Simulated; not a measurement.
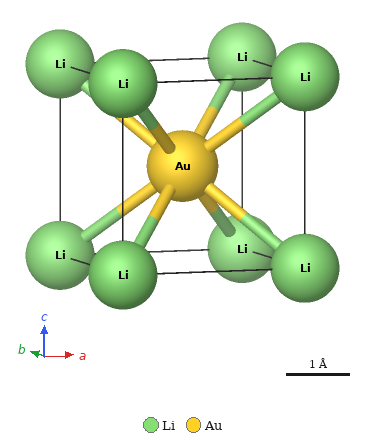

Figure 1. The structure as given in the input (ball-and-stick view of the cell of the calculation, seen slightly off an axis). Near neighbours in the crystal (not all of them lie inside the picture): Li has 8 Au at 2.67 Å; Au has 8 Li at 2.67 Å.

Run report: LiAu, geometry relaxation

- system: LiAu (Pm-3m, 2 atoms in the cell)
- method: DFT PBE, scalar-relativistic, plane waves, PAW, no spin polarisation

The structure derives from a Materials Project entry.

## Input file
```yaml
crystal:
  lattice:
    - [3.08394824, 0.0, 0.0]
    - [0.0, 3.08394824, 0.0]
    - [0.0, 0.0, 3.08394824]
  atoms:
    - { symbol: Li, position: [0.0, 0.0, 0.0] }
    - { symbol: Au, position: [0.5, 0.5, 0.5] }
basis:
  ecutwfc: 520.0
kpoints:
  mp_grid: { grid: [14, 14, 14] }
hamiltonian:
  xc: pbe
  pseudopotentials: { kind: paw }
scf:
  occupations: { method: gaussian, width: 0.1 }
output:
  forces: true
  stress: true
  eigenvalues: true
  write_density: true
  write_potential: true
  elf: true
  volumetric_format: npy
relax:
  adjacent_minimum: "off"
  f_tol: 0.005
  max_steps: 80
  cell: { stress_tol: 0.05 }
```

Launched with:
```bash
dft run input.yaml --threads 1 --pin off --max-ram 2048MiB --backend cpu --events-out ev --progress --plain --runs-dir out
```

## Output
```
Engine: dft, aarch64-unknown-linux-gnu
Pseudopotentials: kind: paw
Pseudopotential: Li, paw, valence charge 3, recommended cutoff 420 eV (normal), Li.paw
Pseudopotential: Au, paw, valence charge 19, recommended cutoff 420 eV (normal), Au.paw
Functional definition: PBE
  parameter kappa = 0.804
  parameter beta = 0.06672455060314922
  exchange = pbe_x(kappa = kappa, mu = beta*pi^2/3)
  correlation = pbe_c(beta = beta)
Crystal: 2 atoms, lattice volume = 29.331 Å³
Basis set: ecut = 520 eV, 751 PW (Γ), exchange–correlation on 48×48×48 points (8 copies of the dense FFT grid, shifted against one another)
Bands: 15, of which v1, the nominal top of the filled ones, is band 11 counted from 1 (10 counted from 0)
Symmetry: 48 space group operations
Space group: Pm-3m (ITA 221), of the structure as read, at distance tolerance 3.1e-5 Å
k-points: 120 of 2744
Non-local potential: Li, projectors of the file, l = 0: 3, l = 1: 2, l = 2: 1
Non-local potential: Au, projectors of the file, l = 0: 3, l = 1: 2, l = 2: 2, l = 3: 1
PAW form: soft (Blöchl's): semilocal exchange-correlation on the pseudo side does not see the compensation charge
PAW one-centre angular grid: Li, 110 points (default); XC on 64 Gauss nodes
PAW one-centre angular grid: Au, 590 points (default); XC on 64 Gauss nodes
Initial density: superposition of atomic densities (neutral atoms: chi_scale 0, normalization atom), corrected by the library's trained network
Initial wavefunctions: pseudopotential atomic-orbital guess
Functional: x = pbe(κ = 0.804, μ = 0.2195149727645171), c = pbe(β = 0.06672455060314922)
SCF iter   1: F=—  HF=-13355.099352 eV  |F-HF|=—  |Δ(HF+E_count)|=         —  Δρ=1.64e-3  dr2=4.22e-4  ethr=1.77e-3  ⟨swp⟩=5.0  Hψ=8255  notcnv=0
preconditioner: auto → none  [metal: Δε(μ)=0.023 eV  Ē_g=11.263 eV  σ=0.100 eV  W_gap=0.13  n_scr=6 (ndim 8)  ℏωp=23.8 eV  f_vac=0.000  D(μ)=0.53/eV (n_scr^D=0)  sad-step TF]
SCF iter   2: F=—  HF=-13355.099770 eV  |F-HF|=—  |Δ(HF+E_count)|=   4.18e-4  Δρ=8.07e-4  dr2=6.20e-5  ethr=1.92e-6  ⟨swp⟩=2.1  Hψ=3631  notcnv=0
SCF iter   3: F=—  HF=-13355.099815 eV  |F-HF|=—  |Δ(HF+E_count)|=   4.50e-5  Δρ=2.58e-4  dr2=1.32e-5  ethr=2.82e-7  ⟨swp⟩=2.0  Hψ=2116  notcnv=0
SCF iter   4: F=—  HF=-13355.099817 eV  |F-HF|=—  |Δ(HF+E_count)|=   1.87e-6  Δρ=4.82e-5  dr2=5.38e-7  ethr=5.98e-8  ⟨swp⟩=2.0  Hψ=2492  notcnv=0
iter 5 did not close the SCF: its close was put off for the readings that it lacked (scf_convergence_deferred on its scf_iter line)
SCF iter   5: F=-13355.099817 eV  HF=-13355.099817 eV  |F-HF|=3.22e-8  |Δ(HF+E_count)|=   1.75e-8  Δρ=1.29e-5  dr2=5.14e-8  ethr=2.45e-9  ⟨swp⟩=2.3  Hψ=3097  notcnv=0
SCF iter   6: F=-13355.099817 eV  HF=-13355.099817 eV  |F-HF|=6.09e-10  |Δ(HF+E_count)|=   5.38e-9  Δρ=1.90e-6  dr2=9.24e-10  ethr=2.34e-10  ⟨swp⟩=5.3  Hψ=9872  notcnv=0
SCF 1 converged in 6 iterations: F = -13355.099817 eV  dr2 = 9.24e-10
  greatest PAW one-centre occupation: 1.000 electrons in one spin orbital (limit 2), on the Au atom at site 1 (counted from 0), in its partial waves of l = 0
relax step   1: F+E_penalty+E_count = -13355.09981737 eV  Δ(F+E_penalty+E_count) = +0.000e0 eV  max|allowed force component| = 2.998e-29 eV/Å  Δτ_max = 0.0000 Å  P = +2.290 GPa  Ω = 29.331 Å³  (6 SCF iters, dr2 threshold 1.00e-7 eV, accepted)
Crystal: 2 atoms, lattice volume = 30.640 Å³
Basis set: ecut = 520 eV, 799 PW (Γ), exchange–correlation on 48×48×48 points (8 copies of the dense FFT grid, shifted against one another)
Initial density: handed on by an earlier stage of this run
Initial wavefunctions: those handed on with the density
iter 1 solved again at ethr=6.07e-5 eV; its pass at ethr=3.10e-3 eV (dr2=1.34e-2 eV) is discarded
SCF iter   1: F=—  HF=-13355.111284 eV  |F-HF|=—  |Δ(HF+E_count)|=         —  Δρ=5.21e-3  dr2=1.37e-2  ethr=6.07e-5  ⟨swp⟩=1.0  Hψ=11311  notcnv=0
preconditioner: auto → none  [metal: Δε(μ)=0.018 eV  Ē_g=11.010 eV  σ=0.100 eV  W_gap=0.10  n_scr=6 (ndim 8)  ℏωp=23.2 eV  f_vac=0.000  D(μ)=0.63/eV (n_scr^D=0)]
SCF iter   2: F=—  HF=-13355.108304 eV  |F-HF|=—  |Δ(HF+E_count)|=   2.98e-3  Δρ=3.82e-3  dr2=3.88e-3  ethr=6.07e-5  ⟨swp⟩=2.0  Hψ=2785  notcnv=0
SCF iter   3: F=—  HF=-13355.107233 eV  |F-HF|=—  |Δ(HF+E_count)|=   1.07e-3  Δρ=9.32e-4  dr2=1.77e-4  ethr=1.76e-5  ⟨swp⟩=2.1  Hψ=2532  notcnv=0
SCF iter   4: F=—  HF=-13355.107129 eV  |F-HF|=—  |Δ(HF+E_count)|=   1.04e-4  Δρ=1.34e-4  dr2=1.74e-6  ethr=8.02e-7  ⟨swp⟩=2.0  Hψ=2993  notcnv=0
SCF iter   5: F=-13355.107129 eV  HF=-13355.107129 eV  |F-HF|=6.17e-8  |Δ(HF+E_count)|=   2.01e-7  Δρ=1.65e-5  dr2=6.84e-8  ethr=9.09e-10  ⟨swp⟩=9.7  Hψ=12873  notcnv=0
SCF 2 converged in 5 iterations: F = -13355.107129 eV  dr2 = 6.84e-8
relax step   2: F+E_penalty+E_count = -13355.10712914 eV  Δ(F+E_penalty+E_count) = -7.312e-3 eV  max|allowed force component| = 4.758e-30 eV/Å  Δτ_max = 0.0000 Å  P = -0.359 GPa  Ω = 30.640 Å³  energy of the carried Pulay correction = -7.301e-5 eV  (5 SCF iters, dr2 threshold 2.00e-7 eV, accepted)
Crystal: 2 atoms, lattice volume = 30.456 Å³
iter 1 solved again at ethr=9.04e-7 eV; its pass at ethr=3.10e-3 eV (dr2=1.99e-4 eV) is discarded
SCF iter   1: F=—  HF=-13355.107437 eV  |F-HF|=—  |Δ(HF+E_count)|=         —  Δρ=7.10e-4  dr2=2.54e-4  ethr=9.04e-7  ⟨swp⟩=2.3  Hψ=10496  notcnv=0
preconditioner: auto → none  [metal: Δε(μ)=0.009 eV  Ē_g=10.978 eV  σ=0.100 eV  W_gap=0.05  n_scr=6 (ndim 8)  ℏωp=23.3 eV  f_vac=0.000  D(μ)=0.61/eV (n_scr^D=0)]
SCF iter   2: F=—  HF=-13355.107383 eV  |F-HF|=—  |Δ(HF+E_count)|=   5.47e-5  Δρ=5.21e-4  dr2=7.16e-5  ethr=9.04e-7  ⟨swp⟩=2.0  Hψ=2510  notcnv=0
SCF iter   3: F=—  HF=-13355.107364 eV  |F-HF|=—  |Δ(HF+E_count)|=   1.82e-5  Δρ=1.25e-4  dr2=3.18e-6  ethr=3.26e-7  ⟨swp⟩=2.1  Hψ=2556  notcnv=0
SCF iter   4: F=-13355.107363 eV  HF=-13355.107363 eV  |F-HF|=3.39e-9  |Δ(HF+E_count)|=   1.50e-6  Δρ=1.75e-5  dr2=2.84e-8  ethr=9.09e-10  ⟨swp⟩=6.1  Hψ=10869  notcnv=0
SCF 3 converged in 4 iterations: F = -13355.107363 eV  dr2 = 2.84e-8
relax step   3: F+E_penalty+E_count = -13355.10736290 eV  Δ(F+E_penalty+E_count) = -2.338e-4 eV  max|allowed force component| = 1.972e-30 eV/Å  Δτ_max = 0.0000 Å  P = -0.030 GPa  Ω = 30.456 Å³  energy of the carried Pulay correction = -6.294e-5 eV  (4 SCF iters, dr2 threshold 2.00e-7 eV, accepted)
Initial wavefunctions: pseudopotential atomic-orbital guess (no wavefunctions were taken with the density)
iter 1 solved again at ethr=3.19e-8 eV; its pass at ethr=3.10e-3 eV (dr2=7.01e-6 eV) is discarded
SCF iter   1: F=—  HF=-13355.103883 eV  |F-HF|=—  |Δ(HF+E_count)|=         —  Δρ=1.13e-3  dr2=7.02e-6  ethr=3.19e-8  ⟨swp⟩=3.0  Hψ=13134  notcnv=0
preconditioner: auto → none  [metal: Δε(μ)=0.015 eV  Ē_g=10.990 eV  σ=0.100 eV  W_gap=0.08  n_scr=6 (ndim 8)  ℏωp=23.3 eV  f_vac=0.000  D(μ)=0.61/eV (n_scr^D=0)]
SCF iter   2: F=—  HF=-13355.106583 eV  |F-HF|=—  |Δ(HF+E_count)|=   2.70e-3  Δρ=5.67e-4  dr2=2.36e-6  ethr=3.19e-8  ⟨swp⟩=2.0  Hψ=2472  notcnv=0
SCF iter   3: F=—  HF=-13355.107362 eV  |F-HF|=—  |Δ(HF+E_count)|=   7.79e-4  Δρ=1.76e-4  dr2=1.27e-6  ethr=1.07e-8  ⟨swp⟩=2.0  Hψ=2642  notcnv=0
SCF iter   4: F=—  HF=-13355.107435 eV  |F-HF|=—  |Δ(HF+E_count)|=   7.35e-5  Δρ=1.09e-5  dr2=2.57e-8  ethr=5.77e-9  ⟨swp⟩=2.5  Hψ=2807  notcnv=0
SCF iter   5: F=—  HF=-13355.107435 eV  |F-HF|=—  |Δ(HF+E_count)|=   1.22e-7  Δρ=1.43e-6  dr2=2.07e-10  ethr=1.17e-10  ⟨swp⟩=2.2  Hψ=2570  notcnv=0
SCF iter   6: F=-13355.107435 eV  HF=-13355.107435 eV  |F-HF|=5.46e-12  |Δ(HF+E_count)|=  4.62e-10  Δρ=1.69e-7  dr2=2.35e-12  ethr=1.00e-12  ⟨swp⟩=5.2  Hψ=7079  notcnv=0
SCF 4 converged in 6 iterations: F = -13355.107435 eV  dr2 = 2.35e-12
relax step   4: F+E_penalty+E_count = -13355.10743522 eV  Δ(F+E_penalty+E_count) = -7.232e-5 eV  max|allowed force component| = 3.349e-29 eV/Å  Δτ_max = 0.0000 Å  P = -0.026 GPa  Ω = 30.456 Å³  stress off target by 2.61e-2 GPa  SCF on the basis re-selected at this cell (its energy is not comparable with the rows above)  (6 SCF iters)
```

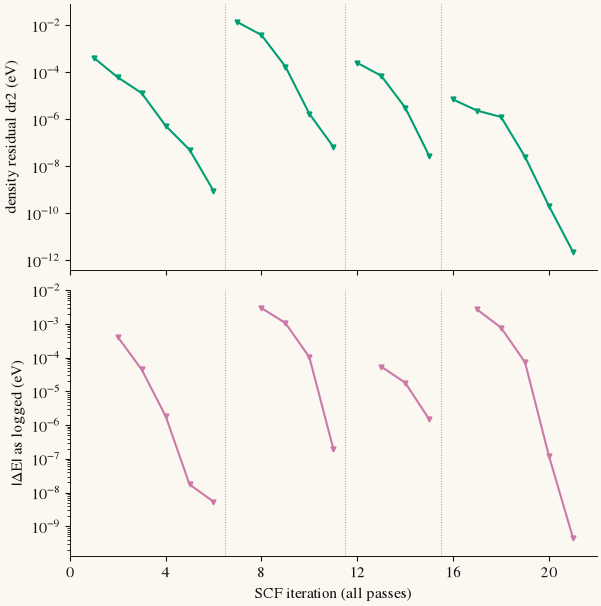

Figure 2. Convergence of the self-consistent field: density residual dr2 and size of the energy change against the SCF iteration. The dotted lines part the SCF passes of the relaxation: geometry steps, rejected trials and re-solves on a re-selected basis. The passes take 6, 5, 4 and 6 iterations.

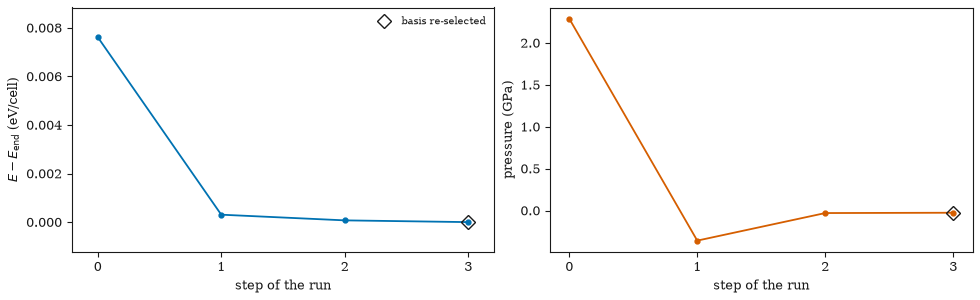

Figure 3. Progress of the relaxation, step by step (the first geometry is step 0 here and step 1 in the log).

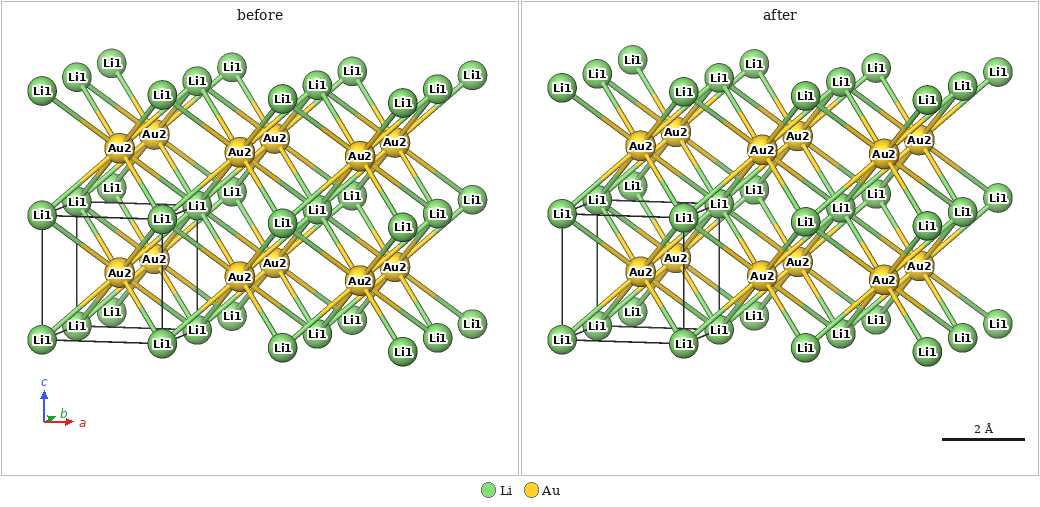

Figure 4. Before (left) and after (right) the relaxation, at one scale (ball-and-stick view of the cell of the calculation, repeated 3 × 2 × 2, seen slightly off an axis). After 2 geometry steps the energy has fallen by 7.5 meV per cell of the calculation. All forces vanish by symmetry, so only the cell relaxes. The pressure goes from 2.29 to −0.03 GPa. No atom moves by more than 0.005 Å relative to the cell. The drawn cell changes as follows: a = b = c 3.084 → 3.123 Å (+1.3 %); the volume changes by +3.8 %. Among the contacts that change: Li1–Au2 2.671 → 2.705 Å. The space group stays Pm-3m (No. 221). A last SCF at the same geometry on a re-selected plane-wave basis shifts the energy by −0.1 meV per cell of the calculation. (Atoms are counted from 1 in the order of the input.)

```
basis re-selected at this cell: Δ(F+E_penalty+E_count) = -7.232e-5 eV, ΔP = +0.004 GPa vs the last step (what re-selecting the basis moved, of the pressure what is left beyond the Pulay correction that the steps carried, after the strain that the cell walked since its last selection, with what the two solves' SCF thresholds leave and, on support functions, any second-order correction that the steps lacked; it is no measure of the basis error at this ecutwfc). This SCF's stress stands 2.61e-2 GPa from its target on what of the cell is left free (relax.cell.stress_tol is 5.00e-2 GPa) and its largest allowed force component is 3.35e-29 eV/Å (relax.f_tol is 5.00e-3 eV/Å): within both
SCF converged after 6 iterations
Free energy (F): -13355.107435 eV
Harris-Foulkes:  -13355.107435 eV  (|F-HF|=5.46e-12)
Internal energy: -13355.104369 eV  (E = F + TS)
E sigma→0 (E₀):  -13355.105902 eV
Entropy (-TS):   -0.003066 eV (-1.533 meV/atom)
Fermi energy:    12.429171 eV
--- Per-component energies (eV) ---
  E_band       = -417.331131
  E_kinetic    = 628.063532
  E_local      = -2428.792707  (includes V_loc(G=0)·N_el)
  E_nonlocal   = 39.475864
  E_hartree    = 1004.145536
  E_xc         = -239.483122
  E_vxc        = -289.952222  (∫ρ·V_xc dr)
  E_paw        = -9727.432942  (= ΣΔE_a)
  E_vpaw       = -374.417101  (= ΣTr[D̂ρ^β])
  E_aug_tail   = 0.000380  (compensation charges beyond the density's cutoff)
  E_ewald      = -2631.080910
  E_smearing   = -0.003066  (= −TS)
  E_closure    = 0.000000  (closes the sum)
  Σ components = -13355.107435   (vs F -13355.107435, Δ=0.00e0)
--- Forces (eV/Å), atoms counted from 1 ---
  atom   1  Li    -0.00000000    -0.00000000    -0.00000000
  atom   2  Au     0.00000000    -0.00000000     0.00000000
  max |Σ_I F_I| component: 6.76e-29 eV/Å
--- Stress (GPa, compression-positive) ---
       -0.026114       0.000000       0.000000
        0.000000      -0.026114      -0.000000
        0.000000      -0.000000      -0.026114
  P = ⅓ Tr σ = -0.0261 GPa (-0.261 kbar)
--- Band table (eV; the first three rows and the last of 120) ---
  k-point 0: bands = ["-92.9958", "-44.4066", "-44.4066", "-44.4066", "-33.1504", "4.9969", "7.1589", "7.1589", "9.3414", "9.3414", "9.3414", "19.3474", "19.3474", "19.3474", "25.6534"]
  k-point 1: bands = ["-92.9957", "-44.4088", "-44.4064", "-44.4064", "-33.1501", "5.0737", "7.1714", "7.2080", "9.2926", "9.2926", "9.3454", "18.8880", "19.4890", "19.4890", "25.5510"]
  k-point 2: bands = ["-92.9956", "-44.4149", "-44.4059", "-44.4059", "-33.1491", "5.2867", "7.2066", "7.3674", "9.1600", "9.1600", "9.3566", "17.8012", "19.9000", "19.9000", "25.2695"]
  k-point 119: bands = ["-92.9925", "-44.4431", "-44.4431", "-44.4431", "-33.1336", "7.1527", "7.1527", "7.1527", "10.1328", "10.1328", "16.7528", "16.7528", "16.7528", "17.4401", "20.2239"]
--- Relaxed structure (3 steps of the walk, 3 accepted, 1 SCFs on fresh bases) ---
  F+E_penalty+E_count = -13355.10743522 eV   max|allowed force component| = 3.349e-29 eV/Å   (the final SCF, on the basis selected at the relaxed cell)
  cell:  # Å, volume = 30.4559 Å³
    - [3.1228941702261457, -3.209883240645393e-34, 2.5679065925163143e-34]
    - [-1.9259299443872356e-34, 3.1228941702261457, 0.0]
    - [3.8518598887744713e-34, 0.0, 3.1228941702261457]
  atoms:
    - { symbol: Li, position: [9.887938581652215e-35, -2.0816712803473244e-35, 1.0408356401744905e-35] }
    - { symbol: Au, position: [0.49999999999999994, 0.49999999999999994, 0.49999999999999994] }
```

## Trajectory as extended XYZ (Å, eV, eV/Å), 4 frames, from step=1 to step=4
```
2
Lattice="3.0839 0.0000 0.0000 0.0000 3.0839 0.0000 0.0000 0.0000 3.0839" Properties=species:S:1:pos:R:3:forces:R:3 step=1 energy=-13355.09982 pressure_GPa=2.29
Li    0.0000    0.0000    0.0000    0.0000   0.0000   0.0000
Au    1.5420    1.5420    1.5420    0.0000   0.0000   0.0000
2
Lattice="3.1292 0.0000 0.0000 0.0000 3.1292 0.0000 0.0000 0.0000 3.1292" Properties=species:S:1:pos:R:3:forces:R:3 step=2 energy=-13355.10713 pressure_GPa=-0.36
Li    0.0000    0.0000    0.0000    0.0000   0.0000   0.0000
Au    1.5646    1.5646    1.5646    0.0000   0.0000   0.0000
2
Lattice="3.1229 0.0000 0.0000 0.0000 3.1229 0.0000 0.0000 0.0000 3.1229" Properties=species:S:1:pos:R:3:forces:R:3 step=3 energy=-13355.10736 pressure_GPa=-0.03
Li    0.0000    0.0000    0.0000    0.0000   0.0000   0.0000
Au    1.5614    1.5614    1.5614    0.0000   0.0000   0.0000
2
Lattice="3.1229 0.0000 0.0000 0.0000 3.1229 0.0000 0.0000 0.0000 3.1229" Properties=species:S:1:pos:R:3:forces:R:3 step=4 energy=-13355.10743 pressure_GPa=-0.03
Li    0.0000    0.0000    0.0000    0.0000   0.0000   0.0000
Au    1.5614    1.5614    1.5614    0.0000   0.0000   0.0000
```

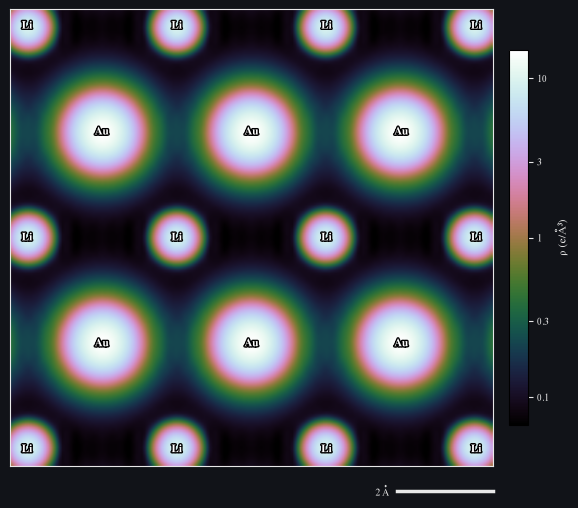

Figure 5. Valence pseudo-density on the (110) plane of the conventional cell. Li–Au (2.70 Å): ρ at the midpoint is about 0.23 e/Å³. Away from the nuclei the density in this plane falls to 0.07 e/Å³ at its lowest. Core electrons are frozen (PAW), so the fields are smoothed inside the atomic spheres.

## Results in brief

- outcome: converged
- space group (tolerance 0.01 Å): Pm-3m (221)
- electrons treated: 22
- free energy: −13355.1074 eV
- Fermi energy: 12.429 eV
- gap on the k-point mesh: none (metallic)
- pressure: −0.03 GPa
- final volume: 30.46 Å³
- largest force (length of the vector) at the end: under 0.001 eV/Å
- final cell: a = 3.123 Å, b = 3.123 Å, c = 3.123 Å, α = 90.00°, β = 90.00°, γ = 90.00°
- hardware: 1 thread of Arm Neoverse N1, 98 GiB of memory available, shared host
- wall time: 28 s
- peak memory: 0.36 GiB

## Remarks

Spin–orbit coupling is left out, which matters for Au.
